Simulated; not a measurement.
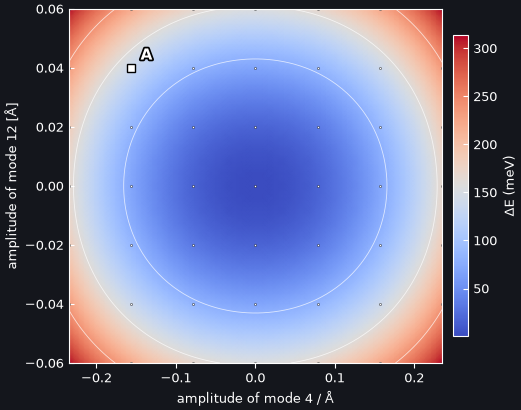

Ge (Fd-3m, No. 227; 4 atoms in the cell). The energy is mapped over two normal modes frozen in (zone-centre modes of the 4-atom cell of this scan, which folds in the wave vector (0, 1/2, 1/2) of the primitive cell). The first coordinate is: amplitude of mode 4 (71 cm⁻¹), largest displacement; the second: amplitude of mode 12 (285 cm⁻¹), largest displacement. Nothing is relaxed (the cell and all other modes fixed). The grid has 7 × 7 points; 16 points were computed and 33 follow by symmetry. Points are written as (first, second). Energies are in meV per cell, from the lowest grid point. Theory: DFT PBEsol, scalar-relativistic, plane waves, PAW. Settings: cutoff 420 eV, k-mesh 12×12×8 in the order of the run's cell vectors, gaussian smearing 0.15 eV, no spin polarisation.

In the figure: a smooth colour map with a few white contour lines, dots at the grid points, the point A. Between grid points the surface is interpolated.

Is A at rest? If not, where is it pushed?

A, at (−0.157 Å, 0.04 Å), is not a stationary point. The computed force is 930 meV for each Å towards larger values of the first coordinate and 3300 meV for each Å towards smaller values of the second coordinate.

PAW datasets: the set soft_1.

Run time: the run behind this (4 atoms in its input) took 36 min (wall time) on 2 threads of Arm Neoverse N1. The command was `dft run input.yaml --threads 2 --pin off --max-ram 4096MiB --backend cpu --events-out ev --progress --plain --runs-dir out`. The host was shared, and the program was a development build.
